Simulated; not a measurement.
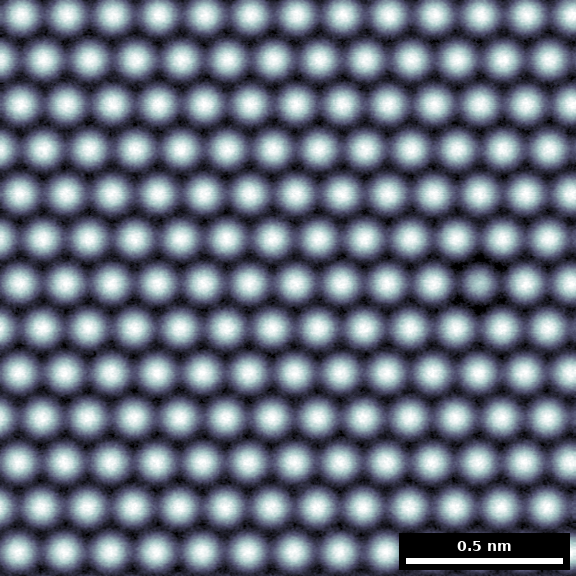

HAADF-like image of Hf (P6/mmm, No. 191) along [201]. The image is simulated as a sum over atoms of Z^1.7, blurred by a 0.98 Å probe (no channelling). The probe carries 15 % of its weight in a tail 2.5 times as wide. The display is stretched by a gamma of 0.65; percentages refer to the linear signal. Shot noise and a slight drift were added.

The sample is 4 repeats (41.7 Å) thick. One point defect was put into the perfect crystal, without relaxing the atoms around it. Brightness is counted from the darkest point of the image. Host structure: the geometry relaxed with the program, DFT r2SCAN, scalar-relativistic, plane waves, PAW.

**Where is the defect (in Å from the left and the top edge), and what does its contrast suggest?**

At about 15 Å from the left and 9 Å from the top. The column is dimmer, which points to a vacancy or a lighter atom. The column holds 4 atoms (Hf) through the sample, and one Hf atom is replaced by Ti, so its peak drops to about 70 % of that of its equals.

The r2SCAN cell relaxation behind this (3 atoms in its input) took 2.1 min of wall time on one thread (processor not recorded). The program was a development build.
